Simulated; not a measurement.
# SiGe (P6_3mc): a series of runs

Runs on SiGe. Level: LDA. Tasks: single point, equation of state.

All numbers are computed with an electronic-structure code; they aren't measurements. Logs are shortened: lines on timing, memory, paths and dates and some standing lists are left out, and cuts for length are marked.

**1. The crystal as given**

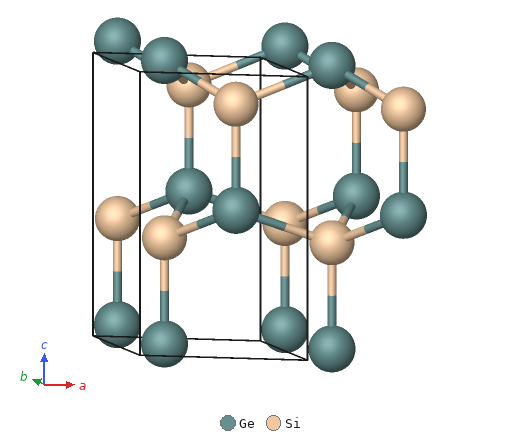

The structure, seen slightly off an axis (germanium teal, silicon light orange).

The cell comes from a database or a generator and needn't be the stable form of this composition.

**2. Single point, LDA, 20.01 Å³/atom (volume scaled by 0.94)**

input.yaml reads:

```yaml
crystal:
  lattice:
    - [3.8247462543, 0.0, 0.0]
    - [-1.9123731271, 3.3123274192, 0.0]
    - [0.0, 0.0, 6.3190974171]
  atoms:
    - { symbol: Ge, position: [0.3333333333, 0.6666666667, 0.000392] }
    - { symbol: Ge, position: [0.6666666667, 0.3333333333, 0.500392] }
    - { symbol: Si, position: [0.3333333333, 0.6666666667, 0.374607] }
    - { symbol: Si, position: [0.6666666667, 0.3333333333, 0.874607] }
hamiltonian:
  xc: lda
  pseudopotentials: { kind: paw }
kpoints:
  mp_grid: { grid: [8, 8, 4] }
scf:
  occupations: { method: fermi_dirac, width: 0.05 }
output:
  forces: true
  stress: true
  eigenvalues: true
```

Potentials or basis: built-in PAW.

Started as:

```bash
$ dft run input.yaml --threads 2 --pin off --max-ram 5632MiB --backend cpu --events-out ev --progress --plain --runs-dir out
```

The log of the run:

```text
Warning: RAYON_NUM_THREADS=2 ignored (pool sized by the plan → 2); use --threads N
Engine: dft, x86_64-unknown-linux-gnu
Pseudopotentials: kind: paw
Pseudopotential: Ge, paw, valence charge 14, recommended cutoff 420 eV (normal), Ge.paw
Pseudopotential: Si, paw, valence charge 4, recommended cutoff 420 eV (normal), Si.paw
Functional definition: SPW92
  exchange = slater_x
  correlation = pw_c
Crystal: 4 atoms, lattice volume = 80.055 Å³
Basis set: ecut = 420 eV, 1581 PW (Γ)
Bands: 22, of which v1, the nominal top of the filled ones, is band 18 counted from 1 (17 counted from 0)
Symmetry: 12 space group operations
Space group: P63mc (ITA 186), of the structure as read, at distance tolerance 4.3e-5 Å
k-points: 30 of 256 (time reversal used)
Non-local potential: Ge, projectors of the file, l = 0: 2, l = 1: 2, l = 2: 3, l = 3: 1
Non-local potential: Si, projectors of the file, l = 0: 2, l = 1: 2, l = 2: 2
PAW form: soft (Blöchl's): semilocal exchange-correlation on the pseudo side does not see the compensation charge
PAW frozen core: Ge, regenerated for the run's functional, and the local potential with it (the file was generated under x = pbe(κ = 0.804, μ = 0.2195149727645171), c = pbe(β = 0.06672455060314922))
PAW frozen core: Si, regenerated for the run's functional, and the local potential with it (the file was generated under x = pbe(κ = 0.804, μ = 0.2195149727645171), c = pbe(β = 0.06672455060314922))
PAW one-centre angular grid: Ge, 590 points (default); XC on 64 Gauss nodes
PAW one-centre angular grid: Si, 110 points (default); XC on 64 Gauss nodes
Initial density: superposition of atomic densities (neutral atoms: chi_scale 0, normalization atom), corrected by the library's trained network
Initial wavefunctions: pseudopotential atomic-orbital guess
Functional: x = slater, c = lda
SCF iter   1: F=—  HF=-9648.613741 eV  |F-HF|=—  |Δ(HF+E_count)|=         —  Δρ=4.69e-3  dr2=1.05e-2  ethr=1.77e-3  ⟨swp⟩=5.9  Hψ=3132  notcnv=0
preconditioner: auto → Resta (q_TF=auto, 2.388 Å⁻¹)  ε∞=2.7  [insulator: Δε(μ)=0.283 eV  Ē_g=18.834 eV  σ=0.050 eV  W_gap=0.88  n_scr=22 (ndim 8)  ℏωp=24.9 eV  f_vac=0.006  D(μ)=0.05/eV (n_scr^D=0)  ε∞_Penn≈2.7]
SCF iter   2: F=—  HF=-9648.609125 eV  |F-HF|=—  |Δ(HF+E_count)|=   4.62e-3  Δρ=2.60e-3  dr2=2.79e-3  ethr=2.93e-5  ⟨swp⟩=1.0  Hψ=900  notcnv=0
SCF iter   3: F=—  HF=-9648.608487 eV  |F-HF|=—  |Δ(HF+E_count)|=   6.38e-4  Δρ=6.20e-4  dr2=1.40e-4  ethr=7.75e-6  ⟨swp⟩=2.0  Hψ=1180  notcnv=0
SCF iter   4: F=—  HF=-9648.608295 eV  |F-HF|=—  |Δ(HF+E_count)|=   1.92e-4  Δρ=2.43e-4  dr2=2.91e-5  ethr=3.90e-7  ⟨swp⟩=2.2  Hψ=1152  notcnv=0
SCF iter   5: F=—  HF=-9648.608282 eV  |F-HF|=—  |Δ(HF+E_count)|=   1.34e-5  Δρ=1.12e-4  dr2=4.03e-6  ethr=8.08e-8  ⟨swp⟩=2.0  Hψ=1200  notcnv=0
SCF iter   6: F=—  HF=-9648.608278 eV  |F-HF|=—  |Δ(HF+E_count)|=   3.92e-6  Δρ=3.52e-5  dr2=4.08e-7  ethr=1.12e-8  ⟨swp⟩=2.0  Hψ=960  notcnv=0
SCF iter   7: F=-9648.608278 eV  HF=-9648.608278 eV  |F-HF|=6.19e-8  |Δ(HF+E_count)|=   3.07e-7  Δρ=9.56e-6  dr2=2.93e-8  ethr=2.78e-10  ⟨swp⟩=4.4  Hψ=2582  notcnv=0
SCF 1 converged in 7 iterations: F = -9648.608278 eV  dr2 = 2.93e-8
SCF converged after 7 iterations
Free energy (F): -9648.608278 eV
Harris-Foulkes:  -9648.608278 eV  (|F-HF|=6.19e-8)
Internal energy: -9648.607667 eV  (E = F + TS)
E sigma→0 (E₀):  -9648.607972 eV
Entropy (-TS):   -0.000611 eV (-0.153 meV/atom)
Fermi energy:    8.343342 eV
--- Per-component energies (eV) ---
  E_band       = -291.147539
  E_kinetic    = 308.745332
  E_local      = -5228.171466  (includes V_loc(G=0)·N_el)
  E_nonlocal   = 899.556175
  E_hartree    = 2299.344785
  E_xc         = -262.067515
  E_vxc        = -227.181792  (∫ρ·V_xc dr)
  E_paw        = -4856.497656  (= ΣΔE_a)
  E_vpaw       = -642.798925  (= ΣTr[D̂ρ^β])
  E_aug_tail   = 0.000559  (compensation charges beyond the density's cutoff)
  E_ewald      = -2813.503194
  E_core_change = 3.985314  (= ΣΔE_core)
  E_smearing   = -0.000611  (= −TS)
  E_closure    = 0.000000  (closes the sum)
  Σ components = -9648.608278   (vs F -9648.608278, Δ=0.00e0)
--- Forces (eV/Å), atoms counted from 1 ---
  atom   1  Ge    -0.00000000    -0.00000000     0.03010001
  atom   2  Ge     0.00000000     0.00000000     0.03010001
  atom   3  Si    -0.00000000    -0.00000000    -0.03009731
  atom   4  Si     0.00000000    -0.00000000    -0.03009731
  max |Σ_I F_I| component: 5.41e-6 eV/Å
--- Stress (GPa, compression-positive) ---
        3.307151      -0.000000      -0.000000
        0.000000       3.307151       0.000000
       -0.000000       0.000000       3.184470
  P = ⅓ Tr σ = 3.2663 GPa (32.663 kbar)
--- Band table (eV; the first three rows and the last of 30) ---
  k-point 0: bands = ["-16.5119", "-16.5118", "-16.5078", "-16.5078", "-16.5044", "-16.5044", "-16.4774", "-16.4774", "-16.4724", "-16.4724", "-4.9003", "-2.6099", "0.4290", "6.5608", "6.5608", "7.8969", "8.2314", "8.2314", "8.7577", "10.0803", "10.2543", "10.2543"]
  k-point 1: bands = ["-16.5118", "-16.5117", "-16.5074", "-16.5074", "-16.5050", "-16.5050", "-16.4766", "-16.4766", "-16.4731", "-16.4731", "-4.6953", "-3.2153", "1.4404", "5.9874", "6.7309", "6.7309", "7.8522", "7.8522", "8.9683", "10.4637", "10.6095", "10.6095"]
  k-point 2: bands = ["-16.5117", "-16.5117", "-16.5062", "-16.5062", "-16.5062", "-16.5062", "-16.4748", "-16.4748", "-16.4748", "-16.4748", "-4.0989", "-4.0989", "3.5173", "3.5173", "7.2079", "7.2079", "7.2079", "7.2079", "9.5796", "9.5796", "11.3350", "11.3350"]
  k-point 29: bands = ["-16.5121", "-16.5121", "-16.5013", "-16.5013", "-16.4997", "-16.4997", "-16.4755", "-16.4755", "-16.4731", "-16.4731", "-1.6226", "-1.6226", "0.2975", "0.2975", "3.6024", "3.6024", "5.9602", "5.9602", "9.5961", "9.5961", "12.0737", "12.0737"]
```

It took 14 s on 2 threads of Intel Xeon at 2.50GHz (Skylake/Cascade Lake), shared host; peak memory 0.34 GiB.

Results:

- Free energy: -9648.6083 eV
- Pressure: 3.3 GPa
- Largest force: 0.030 eV/Å
- Band gap on the k mesh: 0.26 eV, indirect (least direct gap 0.53 eV)

**3. Single point, LDA, 20.44 Å³/atom (volume scaled by 0.96)**

Changes to input.yaml since step 2:

```diff
@@ -2,5 +2,5 @@
   lattice:
-    - [3.8247462543, 0.0, 0.0]
-    - [-1.9123731271, 3.3123274192, 0.0]
-    - [0.0, 0.0, 6.3190974171]
+    - [3.8516819745, 0.0, 0.0]
+    - [-1.9258409872, 3.3356544372, 0.0]
+    - [0.0, 0.0, 6.3635995694]
   atoms:
```

Potentials or basis: built-in PAW.

Started as:

```bash
$ dft run input.yaml --threads 2 --pin off --max-ram 5632MiB --backend cpu --events-out ev --progress --plain --runs-dir out
```

Wall time 19 s (2 threads of Intel Xeon at 2.50GHz (Skylake/Cascade Lake), shared host); peak memory 0.34 GiB.

The run converged. Its results:

* Free energy: -9648.6322 eV
* Pressure: 1.3 GPa
* Largest force: 0.020 eV/Å
* Band gap on the k mesh: 0.30 eV, indirect (least direct gap 0.47 eV)

**4. Single point, LDA, 20.87 Å³/atom (volume scaled by 0.98)**

Changes to input.yaml since step 3:

```diff
@@ -2,5 +2,5 @@
   lattice:
-    - [3.8516819745, 0.0, 0.0]
-    - [-1.9258409872, 3.3356544372, 0.0]
-    - [0.0, 0.0, 6.3635995694]
+    - [3.8782461379, 0.0, 0.0]
+    - [-1.9391230689, 3.3586596775, 0.0]
+    - [0.0, 0.0, 6.4074878499]
   atoms:
```

Started as:

```bash
$ dft run input.yaml --threads 2 --pin off --max-ram 5632MiB --backend cpu --events-out ev --progress --plain --runs-dir out
```

Run time: 20 s. Hardware: 2 threads of Intel Xeon at 2.50GHz (Skylake/Cascade Lake), shared host; peak memory 0.35 GiB.

It converged, with:

- Free energy: -9648.6360 eV
- Pressure: -0.5 GPa
- Largest force: 0.011 eV/Å
- Band gap on the k mesh: 0.33 eV, indirect (least direct gap 0.41 eV)

**5. Single point, LDA, 21.29 Å³/atom**

Changes to input.yaml since step 4:

```diff
@@ -2,5 +2,5 @@
   lattice:
-    - [3.8782461379, 0.0, 0.0]
-    - [-1.9391230689, 3.3586596775, 0.0]
-    - [0.0, 0.0, 6.4074878499]
+    - [3.9044512986, 0.0, 0.0]
+    - [-1.9522256493, 3.3813540124, 0.0]
+    - [0.0, 0.0, 6.450783]
   atoms:
```

Started as:

```bash
$ dft run input.yaml --threads 2 --pin off --max-ram 5632MiB --backend cpu --events-out ev --progress --plain --runs-dir out
```

Wall time 20 s (2 threads of Intel Xeon at 2.50GHz (Skylake/Cascade Lake), shared host); peak memory 0.34 GiB.

Results (log left out):

```yaml
Free_energy: -9648.6218 eV
Pressure: -2.1 GPa
Largest_force: 0.003 eV/Å
Band_gap_on_the_k_mesh: 0.35 eV, direct
```

**6. Single point, LDA, 21.72 Å³/atom (volume scaled by 1.02)**

Changes to input.yaml since step 5:

```diff
@@ -2,5 +2,5 @@
   lattice:
-    - [3.9044512986, 0.0, 0.0]
-    - [-1.9522256493, 3.3813540124, 0.0]
-    - [0.0, 0.0, 6.450783]
+    - [3.9303093455, 0.0, 0.0]
+    - [-1.9651546728, 3.4037477379, 0.0]
+    - [0.0, 0.0, 6.4935046622]
   atoms:
@@ -21 +21,5 @@
   eigenvalues: true
+  write_density: true
+  write_potential: true
+  elf: true
+  volumetric_format: npy
```

Potentials or basis: built-in PAW.

Started as:

```bash
$ dft run input.yaml --threads 2 --pin off --max-ram 5632MiB --backend cpu --events-out ev --progress --plain --runs-dir out
```

Wall time 24 s (2 threads of Intel Xeon at 2.50GHz (Skylake/Cascade Lake), shared host); peak memory 0.36 GiB.

It converged, with:

* Free energy: -9648.5917 eV
* Pressure: -3.5 GPa
* Largest force: 0.005 eV/Å
* Band gap on the k mesh: 0.30 eV, direct

**7. Single point, LDA, 22.14 Å³/atom (volume scaled by 1.04)**

Changes to input.yaml since step 6:

```diff
@@ -2,5 +2,5 @@
   lattice:
-    - [3.9303093455, 0.0, 0.0]
-    - [-1.9651546728, 3.4037477379, 0.0]
-    - [0.0, 0.0, 6.4935046622]
+    - [3.9558315499, 0.0, 0.0]
+    - [-1.977915775, 3.4258506153, 0.0]
+    - [0.0, 0.0, 6.5356714585]
   atoms:
@@ -21,5 +21 @@
   eigenvalues: true
-  write_density: true
-  write_potential: true
-  elf: true
-  volumetric_format: npy
```

Started as:

```bash
$ dft run input.yaml --threads 2 --pin off --max-ram 5632MiB --backend cpu --events-out ev --progress --plain --runs-dir out
```

It took 23 s on 2 threads of Intel Xeon at 2.50GHz (Skylake/Cascade Lake), shared host; peak memory 0.35 GiB.

Results (log left out):

```
Free energy            : -9648.5472 eV
Pressure               : -4.8 GPa
Largest force          : 0.012 eV/Å
Band gap on the k mesh : 0.24 eV, direct
```

**8. Single point, LDA, 22.57 Å³/atom (volume scaled by 1.06)**

Changes to input.yaml since step 7:

```diff
@@ -2,5 +2,5 @@
   lattice:
-    - [3.9558315499, 0.0, 0.0]
-    - [-1.977915775, 3.4258506153, 0.0]
-    - [0.0, 0.0, 6.5356714585]
+    - [3.9810286086, 0.0, 0.0]
+    - [-1.9905143043, 3.4476719082, 0.0]
+    - [0.0, 0.0, 6.5773010615]
   atoms:
@@ -21 +21,5 @@
   eigenvalues: true
+  write_density: true
+  write_potential: true
+  elf: true
+  volumetric_format: npy
```

Started as:

```bash
$ dft run input.yaml --threads 2 --pin off --max-ram 5632MiB --backend cpu --events-out ev --progress --plain --runs-dir out
```

Run time: 28 s. Hardware: 2 threads of Intel Xeon at 2.50GHz (Skylake/Cascade Lake), shared host; peak memory 0.36 GiB.

Results (log left out):

```yaml
Free_energy: -9648.4900 eV
Pressure: -5.9 GPa
Largest_force: 0.018 eV/Å
Band_gap_on_the_k_mesh: 0.19 eV, direct
```

**9. Equation of state, LDA**

Potentials or basis: built-in PAW.

This step only gathers the single runs of the series.

Results:

```
Equilibrium volume                        : 20.74 Å³/atom
Bulk modulus at fixed shape and positions : 85 GPa
Pressure derivative of the bulk modulus   : 4.6
```

Energy against volume, from the lowest point:
| volume (Å³/atom) | energy (meV/atom) |
| --- | --- |
| 20.014 | 6.92 |
| 20.440 | 0.95 |
| 20.866 | 0.00 |
| 21.291 | 3.54 |
| 21.717 | 11.08 |
| 22.143 | 22.19 |
| 22.569 | 36.49 |

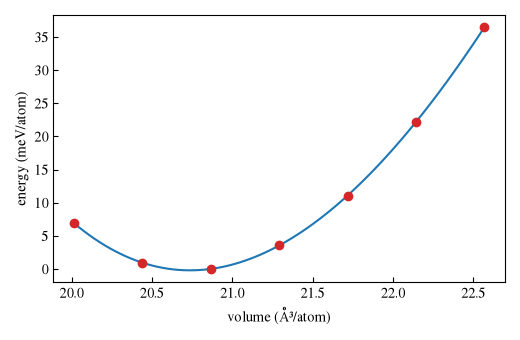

Energy against volume with the fitted curve.

Caveat: the cell was scaled at fixed shape and fractional positions, which overstates the stiffness of a crystal with free parameters, most of all of layers and chains.
